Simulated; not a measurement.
System: AlNi$_{3}$.

```xyz
12
Lattice="2.9217 0.0000 -2.9217 -2.9217 2.9217 0.0000 5.0517 5.0517 5.0517" Properties=species:S:1:pos:R:3 pbc="T T T"
Al   -0.1320    2.7898   -0.1319
Al    2.5258    2.5258    2.5258
Al    5.1837    5.1836    2.2619
Ni    1.2629    1.2629    1.2629
Ni    3.9207    3.9207    0.9990
Ni    3.6568    6.5786    3.6568
Ni    0.0000    0.0000    0.0000
Ni    2.6578    2.6578   -0.2640
Ni    2.3939    5.3156    2.3939
Ni    1.3949    1.3949   -1.5269
Ni    1.1310    4.0527    1.1310
Ni    3.7888    3.7888    3.7888
```

Space group R-3m; a cell that goes back to a database of computed crystals (as listed there, or changed since), not necessarily the ambient phase; computed pressure about 9 GPa in this cell; computed without spin polarisation; PAW files of the earlier set (soft_1).

All numbers below come from an electronic-structure code, DFT PBEsol, scalar-relativistic, plane waves, PAW.

**What can the converged valence pseudo-density and electron localisation function tell about the bonding?**

Al–Ni (2.19 Å): ρ at the midpoint is about 0.47 e/Å³; the ELF is about 0.40 at the midpoint.
Ni–Ni (2.19 Å): ρ is about 0.52 e/Å³ halfway; the ELF is about 0.20 at the midpoint: no shared electron pair shows on this line.

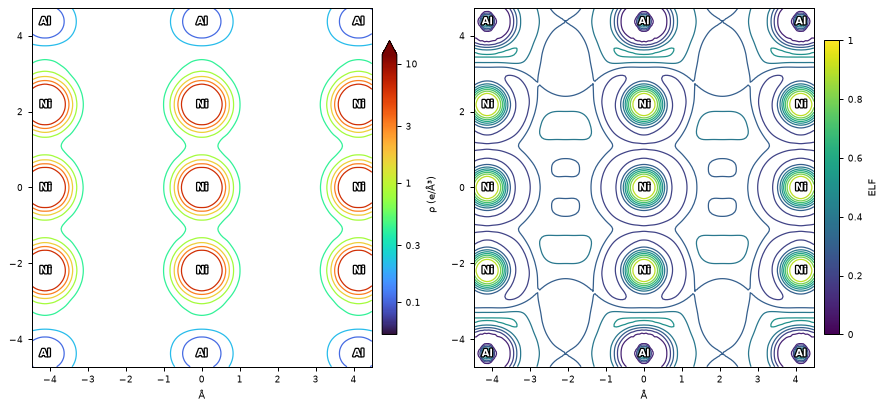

Computed valence pseudo-density and electron localisation function on the (010) plane of the conventional cell, in this order. 

Core electrons are frozen (PAW), and the valence fields are smoothed inside the atomic spheres.

The PBEsol single point behind this (4 atoms in its input) needed 9.9 s on 4 threads of AMD EPYC 7R43 (Zen 3), with a peak memory of 0.72 GiB. Launch command: `dft run input.yaml --threads 4 --pin off --max-ram 8192MiB --backend cpu --events-out ev --progress --plain --runs-dir out`. The host was shared, so the time is rough. The program was a development build.
